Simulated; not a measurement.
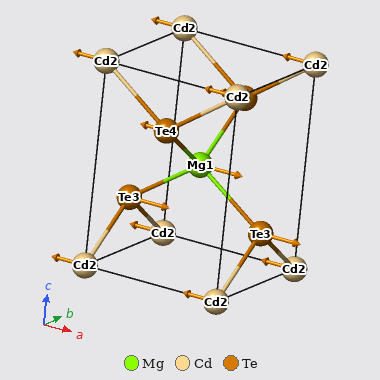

The system is MgCdTe₂ (P-4m2, No. 115; 4 atoms in the cell); the picture shows the reference structure; orange arrows give the pattern of the mode. The energy is mapped over a normal mode and a strain (zone-centre modes of the 4-atom cell of this scan) (x along [1 0 0], y along [0 1 0], z along [0 0 1] of the conventional cell). The first coordinate is: amplitude of mode 4 (41 cm⁻¹), largest displacement in the unstrained cell; the second: equal normal strain along x, y and z. Nothing is relaxed (the pattern is fixed in fractional coordinates). The scan uses a 5 × 5 grid; 15 points were computed and 10 follow by symmetry. Points are written as (first, second). All energies are given in meV per cell relative to the lowest grid point. All numbers below come from an electronic-structure code, DFT PBEsol, scalar-relativistic, plane waves, PAW. Settings: cutoff 520 eV, k-mesh 6×6×4 in the order of the run's cell vectors, gaussian smearing 0.05 eV, no spin polarisation.

Its coordinates:

```
CELL_PARAMETERS angstrom
4.58027 0.00000 0.00000
0.00000 4.58027 0.00000
0.00000 0.00000 6.43638
ATOMIC_POSITIONS crystal
Mg 0.50000 0.50000 0.50000
Cd 0.00000 0.00000 0.00000
Te 0.00000 0.50000 0.25347
Te 0.50000 0.00000 0.74653
```

Range: amplitude of mode 4 (41 cm⁻¹), largest displacement in the unstrained cell from −0.463 to 0.463 Å; equal normal strain along x, y and z from −2.50 to 2.50 %.

### What will the energy surface look like?

The lowest grid point is at (0.000 Å, 0.00 %). No other kind of well shows on this grid. The highest grid point, (−0.463 Å, 2.50 %), lies 355 meV above the lowest. The gap on the k-mesh is 1.4 eV at the lowest point and runs from 0.9 to 1.7 eV over the map.

```tsv
second ↓, first →	−0.463	−0.232	0.000	0.232	0.463
2.50	355	145	85	145	355
1.25	262	74	22	74	262
0.00	207	42	0	42	207
−1.25	193	55	24	55	193
−2.50	227	119	100	119	227
```

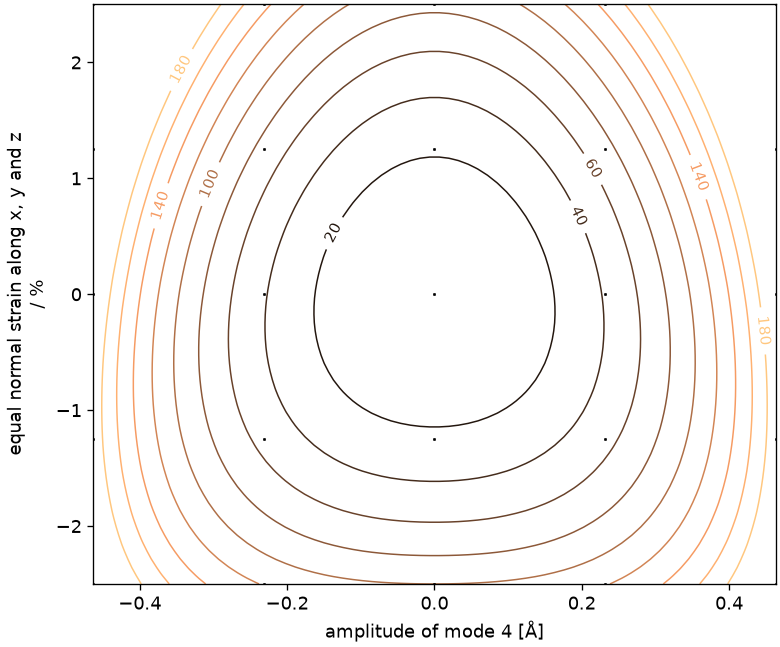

The picture shows contour lines labelled in meV (none above 180), dots at the grid points. Between grid points the surface is interpolated.

Each point was launched as `dft run input.yaml --threads 1 --pin off --max-ram 2048MiB --backend cpu --events-out ev --progress --plain --runs-dir out`. Time for the 15 points that were run: 13 min on 1 thread of Arm Neoverse N1 (shared host).
